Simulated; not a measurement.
**Ti: geometry relaxation (part 1 of 2)**

Ti (P6/mmm, 3 atoms in the cell), computed with DFT, PBE, plane waves, PAW, spin-polarised.

The structure derives from a Materials Project entry. Some settings of this run were made unusual or wrong on purpose. Figures and captions count atoms from 1; the log counts them from 0 in places.

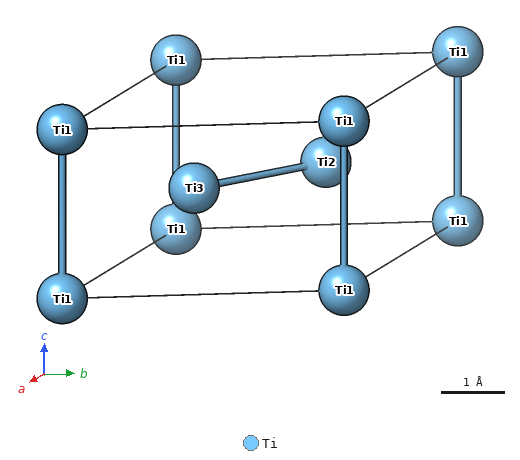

*The starting structure (ball-and-stick view of the cell of the calculation, seen slightly off an axis; atoms are numbered from 1 in the order of the input).*

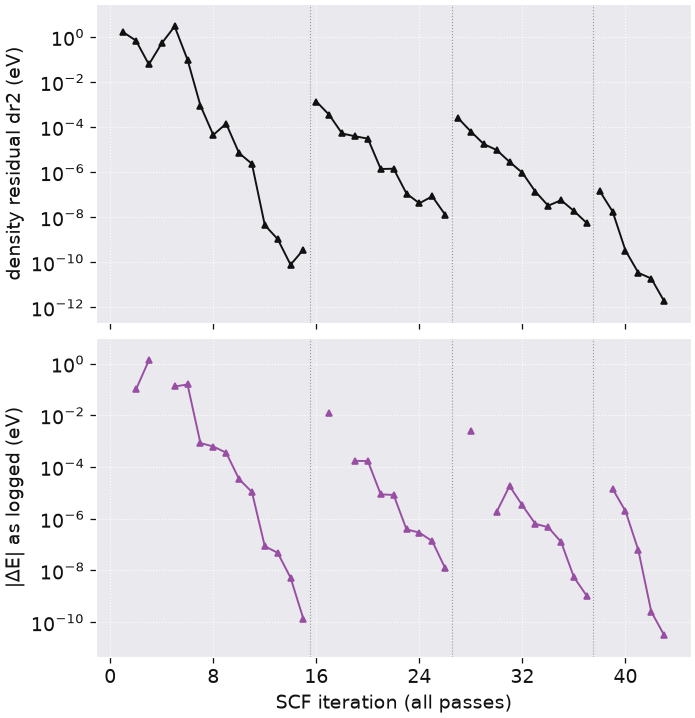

*Convergence of the self-consistent field: density residual dr2 and size of the energy change against the SCF iteration. The dotted lines part the SCF passes of the relaxation: geometry steps, rejected trials and re-solves on a re-selected basis.*

The passes take 15, 11, 11 and 6 iterations.

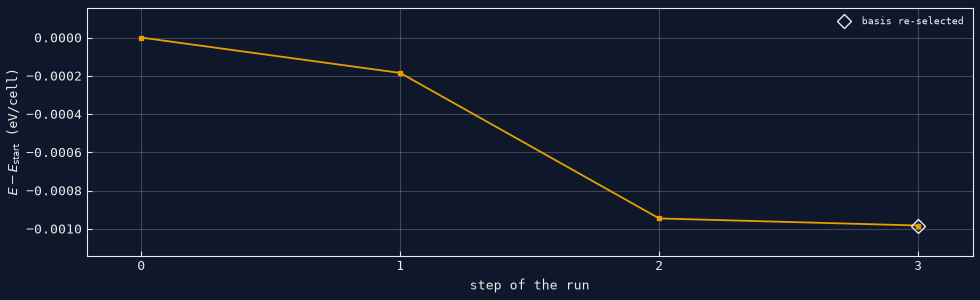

*Progress of the relaxation, step by step (the first geometry is step 0 here and step 1 in the log).*

Over 2 geometry steps the energy falls by 0.9 meV per cell of the calculation. All forces vanish by symmetry, so only the cell relaxes. Pressure: 0.83 GPa at the start and −0.01 GPa at the end. No atom moves by more than 0.005 Å relative to the cell. A last SCF at the same geometry on a re-selected plane-wave basis shifts the energy by next to nothing (0.0 meV per cell of the calculation).

The input that produced these results follows, with the program's output.

**Input file**
```yaml
crystal:
  lattice:
    - [4.5673748306, 0.0, 0.0]
    - [-2.2836874153, 3.9554626319, 0.0]
    - [0.0, 0.0, 2.82624427]
  atoms:
    - { symbol: Ti, position: [0.0, 0.0, 0.0] }
    - { symbol: Ti, position: [0.33333333, 0.66666667, 0.5] }
    - { symbol: Ti, position: [0.66666667, 0.33333333, 0.5] }
basis:
  ecutwfc: 420
kpoints:
  mp_grid: { grid: [12, 12, 14] }
hamiltonian:
  xc: pbe
scf:
  occupations: { method: gaussian, width: 0.1 }
  max_iter: 75
output:
  forces: true
  eigenvalues: true
  stress: true
relax:
  adjacent_minimum: "off"
  f_tol: 0.005
  max_steps: 80
  cell: { stress_tol: 0.05 }
magnetization:
  spin_polarized: true
  initial_magnetization: 40
```

Launch command:
```bash
dft run input.yaml --threads 1 --pin off --max-ram 2560MiB --backend cpu --events-out ev --progress --plain --runs-dir out
```

**Output**
```
Warning: where an SCF of this run starts from atoms to list the orders of its open shells, Ti (sites 0, 1, 2, from 0) starts with 2.00 μB on its 3d shell, in the place of the 13.33 μB that the deck gives it: its open shells can hold no more by Hund's first rule. To start from spheres of the given moment, type scf.initial_density.shell_occupations: []
The last accepted step is kept in [file] (removed where the run ends without a failure and the disk answers)
Engine: dft, x86_64-unknown-linux-gnu
Pseudopotentials: kind: paw
Pseudopotential: Ti, paw, valence charge 12, recommended cutoff 420 eV (normal), Ti.paw
Functional definition: PBE
  parameter kappa = 0.804
  parameter beta = 0.06672455060314922
  exchange = pbe_x(kappa = kappa, mu = beta*pi^2/3)
  correlation = pbe_c(beta = beta)
Crystal: 3 atoms, lattice volume = 51.059 Å³
Basis set: ecut = 420 eV, 975 PW (Γ), exchange–correlation on 64×64×40 points (8 copies of the dense FFT grid, shifted against one another)
Bands: 46, of which v1, the nominal top of the filled ones, is band 18 counted from 1 (17 counted from 0)
Symmetry: 24 space group operations
Space group: P6/mmm (ITA 191), of the structure as read, at distance tolerance 3.7e-5 Å
Magnetic group: BNS 191.233 (UNI 1463), of the structure as read, at distance tolerance 3.7e-5 Å
k-points: 152 of 2016
Non-local potential: Ti, projectors of the file, l = 0: 3, l = 1: 2, l = 2: 3, l = 3: 1
PAW form: soft (Blöchl's): semilocal exchange-correlation on the pseudo side does not see the compensation charge
PAW one-centre angular grid: Ti, 590 points (default); XC on 64 Gauss nodes
Initial density: superposition of atomic densities (chi_scale 0.1, normalization cell)
Starting moments: Σ|m| = 40 μB on 3 of 3 sites
Initial wavefunctions: pseudopotential atomic-orbital guess
Functional: x = pbe(κ = 0.804, μ = 0.2195149727645171), c = pbe(β = 0.06672455060314922)
SCF iter   1: F=—  HF=-7497.078806 eV  |F-HF|=—  |Δ(HF+E_count)|=         —  Δρ=8.39e-2 (↑8.39e-2 ↓3.84e-2)  dr2=1.63e0  dr2_m=1.65e0  M=3.492 μB ∫|m|=3.492 μB  β_m=0.30  ethr=3.10e-3  ⟨swp⟩=8.4  Hψ=65063  notcnv=0  defer=176
Mixer restart at iter 1: flushing history
preconditioner: auto → none  [metal: Δε(μ)=0.003 eV  Ē_g=12.862 eV  σ=0.100 eV  W_gap=0.01  n_scr=8 (ndim 8)  ℏωp=18.0 eV  f_vac=0.000  D(μ)=4.90/eV (n_scr^D=56)  sad-step TF]
SCF iter   2: F=—  HF=-7497.178461 eV  |F-HF|=—  |Δ(HF+E_count)|=   9.97e-2  Δρ=6.04e-2 (↑6.04e-2 ↓3.37e-2)  dr2=6.85e-1  dr2_m=9.83e-1  M=3.157 μB ∫|m|=3.157 μB  β_m=0.65  ethr=3.10e-3  ⟨swp⟩=2.0  Hψ=22632  notcnv=0  defer=2058
SCF iter   3: F=—  HF=-7498.512263 eV  |F-HF|=—  |Δ(HF+E_count)|=    1.33e0  Δρ=2.06e-2 (↑2.06e-2 ↓1.68e-2)  dr2=6.00e-2  dr2_m=1.55e-1  M=1.611 μB ∫|m|=1.612 μB  β_m=0.76  ethr=1.90e-3  ⟨swp⟩=2.2  Hψ=20862  notcnv=0  defer=2103
SCF iter   4: F=—  HF=-7499.046504 eV  |F-HF|=—  |Δ(HF+E_count)|=         —  Δρ=2.22e-2 (↑2.22e-2 ↓1.76e-2)  dr2=5.25e-1  dr2_m=1.24e-1  M=0.234 μB ∫|m|=0.324 μB  β_m=0.76  ethr=1.67e-4  ⟨swp⟩=2.0  Hψ=26463  notcnv=0  defer=2120
Mixer restart at iter 4: flushing history
SCF iter   5: F=—  HF=-7499.176136 eV  |F-HF|=—  |Δ(HF+E_count)|=   1.30e-1  Δρ=2.82e-2 (↑2.82e-2 ↓2.72e-2)  dr2=2.93e0  dr2_m=1.57e-2  M=0.130 μB ∫|m|=0.226 μB  β_m=0.40  ethr=1.67e-4  ⟨swp⟩=3.0  Hψ=29780  notcnv=0  defer=2124  recentre
SCF iter   6: F=—  HF=-7499.020817 eV  |F-HF|=—  |Δ(HF+E_count)|=   1.55e-1  Δρ=1.10e-2 (↑1.10e-2 ↓9.88e-3)  dr2=9.72e-2  dr2_m=3.95e-2  M=0.158 μB ∫|m|=0.252 μB  β_m=0.59  ethr=1.67e-4  ⟨swp⟩=3.0  Hψ=29462  notcnv=0  defer=2126
SCF iter   7: F=—  HF=-7499.021663 eV  |F-HF|=—  |Δ(HF+E_count)|=   8.46e-4  Δρ=1.74e-3 (↑1.74e-3 ↓9.74e-4)  dr2=9.06e-4  dr2_m=8.01e-4  M=0.037 μB ∫|m|=0.148 μB  β_m=0.62  ethr=1.67e-4  ⟨swp⟩=2.5  Hψ=24186  notcnv=0  defer=2125
SCF iter   8: F=—  HF=-7499.022284 eV  |F-HF|=—  |Δ(HF+E_count)|=   6.21e-4  Δρ=9.12e-4 (↑8.99e-4 ↓9.12e-4)  dr2=4.48e-5  dr2_m=3.71e-4  M=0.018 μB ∫|m|=0.112 μB  β_m=0.81  ethr=2.52e-6  ⟨swp⟩=2.3  Hψ=17760  notcnv=0  defer=2125
SCF iter   9: F=—  HF=-7499.022642 eV  |F-HF|=—  |Δ(HF+E_count)|=   3.58e-4  Δρ=5.72e-4 (↑2.65e-4 ↓5.72e-4)  dr2=1.42e-4  dr2_m=6.64e-5  M=-0.005 μB ∫|m|=0.036 μB  β_m=0.91  ethr=1.24e-7  ⟨swp⟩=2.0  Hψ=19614  notcnv=0  defer=2125
SCF iter  10: F=—  HF=-7499.022677 eV  |F-HF|=—  |Δ(HF+E_count)|=   3.42e-5  Δρ=1.44e-4 (↑1.44e-4 ↓1.30e-4)  dr2=7.02e-6  dr2_m=7.38e-6  M=-0.003 μB ∫|m|=0.007 μB  β_m=0.94  ethr=1.24e-7  ⟨swp⟩=2.0  Hψ=19520  notcnv=0  defer=2125
SCF iter  11: F=—  HF=-7499.022687 eV  |F-HF|=—  |Δ(HF+E_count)|=   1.08e-5  Δρ=5.04e-5 (↑4.25e-5 ↓5.04e-5)  dr2=2.34e-6  dr2_m=5.40e-7  M=-0.001 μB ∫|m|=0.002 μB  β_m=0.83  ethr=1.95e-8  ⟨swp⟩=2.0  Hψ=19507  notcnv=0  defer=2125
SCF iter  12: F=—  HF=-7499.022687 eV  |F-HF|=—  |Δ(HF+E_count)|=   8.64e-8  Δρ=7.70e-6 (↑7.70e-6 ↓6.13e-6)  dr2=4.45e-9  dr2_m=2.14e-8  M=0.000 μB ∫|m|=0.001 μB  β_m=0.92  ethr=6.50e-9  ⟨swp⟩=2.0  Hψ=18220  notcnv=0  defer=2125
SCF iter  13: F=—  HF=-7499.022688 eV  |F-HF|=—  |Δ(HF+E_count)|=   4.82e-8  Δρ=1.96e-6 (↑1.96e-6 ↓1.77e-6)  dr2=1.07e-9  dr2_m=1.52e-9  M=0.000 μB ∫|m|=0.000 μB  β_m=0.96  ethr=1.24e-11  ⟨swp⟩=2.0  Hψ=19616  notcnv=0  defer=2125
SCF iter  14: F=—  HF=-7499.022688 eV  |F-HF|=—  |Δ(HF+E_count)|=   5.23e-9  Δρ=4.01e-7 (↑3.83e-7 ↓4.01e-7)  dr2=7.81e-11  dr2_m=4.86e-11  M=-0.000 μB ∫|m|=0.000 μB  β_m=0.95  ethr=2.96e-12  ⟨swp⟩=2.0  Hψ=18637  notcnv=0  defer=2125
SCF iter  15: F=-7499.022688 eV  HF=-7499.022688 eV  |F-HF|=3.43e-10  |Δ(HF+E_count)|=  1.32e-10  Δρ=3.19e-7 (↑3.19e-7 ↓2.97e-7)  dr2=3.67e-10  dr2_m=1.87e-12  M=-0.000 μB ∫|m|=0.000 μB  ethr=1.00e-12  ⟨swp⟩=6.0  Hψ=49669  notcnv=0
WARN: the starting moments were not kept: the SCF closed with an absolute magnetisation of 2.9e-6 μB, where they sum to 40 μB in size (3 sites). That is at most 0.1 of that sum. Measured as dr2_m measures the in/out step, that magnetisation stands 7.6e-13 eV from none, at or under the dr2_threshold of 1.0e-7 eV: it is no larger than a step whose dr2_m would equal this threshold. The system may hold no moment; this SCF shows only that its start led to no more than that. To try another start: raise the starting moments (crystal.atoms[].spin, magnetization.per_species, magnetization.initial_magnetization, or on a non-collinear deck that types none of these the spinor_matrix: blocks that start its atoms; where the total moment is fixed, keep their sum and leave initial_magnetization as it is; typed ones take the place of any that the run laid by itself, positive ones on a crystal's lanthanoids without a Hubbard term where scf.initial_density.shell_occupations: [] is typed) or, if the notice of its spin-set hold's release reads "site moments contracting" or "site moments show no strong build", lengthen the hold (scf.mixing.spin_hold: { on: { confirm: 4 } }). Each may lead to a state that holds a moment. A second SCF, from the converged charge density, with the starting moments and any scf.initial_density.shell_occupations laid on it anew, would have followed, and was not run: the deck does not ask for one (magnetization.retry_lost_moments is false, the default). To let it run, set magnetization.retry_lost_moments: true and run the deck again, where that key's refused combinations let it; where memory then withholds it, that run's warning says so.
SCF 1 converged in 15 iterations: F = -7499.022688 eV  dr2 = 3.67e-10
  greatest PAW one-centre occupation: 0.999 electrons in one spin orbital (limit 2), on the Ti atom at site 0 (counted from 0), in its partial waves of l = 0
relax step   1: F+E_penalty+E_count = -7499.02268752 eV  Δ(F+E_penalty+E_count) = +0.000e0 eV  max|allowed force component| = 2.961e-16 eV/Å  Δτ_max = 0.0000 Å  P = +0.834 GPa  Ω = 51.059 Å³  (15 SCF iters, dr2 threshold 1.00e-7 eV, accepted)
Crystal: 3 atoms, lattice volume = 51.755 Å³
Basis set: ecut = 420 eV, 987 PW (Γ), exchange–correlation on 64×64×40 points (8 copies of the dense FFT grid, shifted against one another)
Initial density: handed on by an earlier stage of this run
Starting moments: Σ|m| = 40 μB on 3 of 3 sites; this step starts from the density that it was given
Initial wavefunctions: those handed on with the density
iter 1 solved again at ethr=3.41e-6 eV; its pass at ethr=3.10e-3 eV (dr2=1.23e-3 eV) is discarded
SCF iter   1: F=—  HF=-7499.005910 eV  |F-HF|=—  |Δ(HF+E_count)|=         —  Δρ=6.05e-3 (↑6.05e-3 ↓5.22e-3)  dr2=1.36e-3  dr2_m=1.49e-2  M=-0.164 μB ∫|m|=0.164 μB  β_m=0.65  ethr=3.41e-6  ⟨swp⟩=2.1  Hψ=60666  notcnv=0
preconditioner: auto → none  [metal: Δε(μ)=0.005 eV  Ē_g=12.341 eV  σ=0.100 eV  W_gap=0.03  n_scr=6 (ndim 8)  ℏωp=17.9 eV  f_vac=0.000  D(μ)=2.83/eV (n_scr^D=26)]
SCF iter   2: F=—  HF=-7499.017706 eV  |F-HF|=—  |Δ(HF+E_count)|=   1.18e-2  Δρ=3.45e-3 (↑3.04e-3 ↓3.45e-3)  dr2=3.48e-4  dr2_m=4.90e-3  M=-0.074 μB ∫|m|=0.074 μB  β_m=0.65  ethr=3.41e-6  ⟨swp⟩=2.0  Hψ=19948  notcnv=0
SCF iter   3: F=—  HF=-7499.022529 eV  |F-HF|=—  |Δ(HF+E_count)|=         —  Δρ=1.25e-3 (↑1.25e-3 ↓1.08e-3)  dr2=5.19e-5  dr2_m=6.18e-4  M=-0.021 μB ∫|m|=0.023 μB  β_m=0.65  ethr=9.66e-7  ⟨swp⟩=2.2  Hψ=18402  notcnv=0
Mixer restart at iter 3: flushing history
SCF iter   4: F=—  HF=-7499.022703 eV  |F-HF|=—  |Δ(HF+E_count)|=   1.73e-4  Δρ=6.41e-4 (↑4.51e-4 ↓6.41e-4)  dr2=3.91e-5  dr2_m=1.38e-4  M=-0.011 μB ∫|m|=0.016 μB  β_m=0.82  ethr=1.44e-7  ⟨swp⟩=2.2  Hψ=19118  notcnv=0
SCF iter   5: F=—  HF=-7499.022873 eV  |F-HF|=—  |Δ(HF+E_count)|=   1.70e-4  Δρ=2.31e-4 (↑2.31e-4 ↓1.44e-4)  dr2=3.07e-5  dr2_m=6.15e-6  M=-0.003 μB ∫|m|=0.010 μB  β_m=0.74  ethr=1.09e-7  ⟨swp⟩=2.0  Hψ=19563  notcnv=0
SCF iter   6: F=—  HF=-7499.022864 eV  |F-HF|=—  |Δ(HF+E_count)|=   8.77e-6  Δρ=6.52e-5 (↑5.65e-5 ↓6.52e-5)  dr2=1.38e-6  dr2_m=1.51e-6  M=-0.001 μB ∫|m|=0.007 μB  β_m=0.87  ethr=8.52e-8  ⟨swp⟩=2.4  Hψ=19175  notcnv=0
SCF iter   7: F=—  HF=-7499.022873 eV  |F-HF|=—  |Δ(HF+E_count)|=   8.33e-6  Δρ=4.45e-5 (↑4.45e-5 ↓1.19e-5)  dr2=1.42e-6  dr2_m=2.78e-7  M=-0.000 μB ∫|m|=0.003 μB  β_m=0.77  ethr=3.83e-9  ⟨swp⟩=2.0  Hψ=19231  notcnv=0
SCF iter   8: F=—  HF=-7499.022872 eV  |F-HF|=—  |Δ(HF+E_count)|=   3.89e-7  Δρ=1.89e-5 (↑1.45e-5 ↓1.89e-5)  dr2=1.12e-7  dr2_m=1.14e-7  M=0.000 μB ∫|m|=0.002 μB  β_m=0.88  ethr=3.83e-9  ⟨swp⟩=2.0  Hψ=19390  notcnv=0
SCF iter   9: F=—  HF=-7499.022872 eV  |F-HF|=—  |Δ(HF+E_count)|=   2.91e-7  Δρ=8.41e-6 (↑7.84e-6 ↓8.41e-6)  dr2=4.16e-8  dr2_m=2.28e-8  M=0.000 μB ∫|m|=0.001 μB  β_m=0.94  ethr=3.12e-10  ⟨swp⟩=2.0  Hψ=18961  notcnv=0
iter 10 did not close the SCF: its close was put off for a magnetic moment that had not settled (scf_convergence_deferred on its scf_iter line)
SCF iter  10: F=-7499.022872 eV  HF=-7499.022873 eV  |F-HF|=7.49e-8  |Δ(HF+E_count)|=   1.36e-7  Δρ=5.61e-6 (↑5.61e-6 ↓5.11e-6)  dr2=8.45e-8  dr2_m=1.76e-10  M=-0.000 μB ∫|m|=0.000 μB  β_m=0.85  ethr=1.15e-10  ⟨swp⟩=1.0  Hψ=34762  notcnv=0
SCF iter  11: F=-7499.022873 eV  HF=-7499.022873 eV  |F-HF|=1.09e-8  |Δ(HF+E_count)|=   1.23e-8  Δρ=2.06e-6 (↑2.06e-6 ↓1.94e-6)  dr2=1.29e-8  dr2_m=1.01e-10  M=-0.000 μB ∫|m|=0.000 μB  ethr=1.15e-10  ⟨swp⟩=1.5  Hψ=29375  notcnv=0
the starting moments were not kept: the SCF closed with an absolute magnetisation of 2.6e-5 μB, where they sum to 40 μB in size (3 sites). That is at most 0.1 of that sum. Measured as dr2_m measures the in/out step, that magnetisation stands 8.1e-11 eV from none, at or under the dr2_threshold of 3.0e-7 eV: it is no larger than a step whose dr2_m would equal this threshold.
SCF 2 converged in 11 iterations: F = -7499.022873 eV  dr2 = 1.29e-8
```
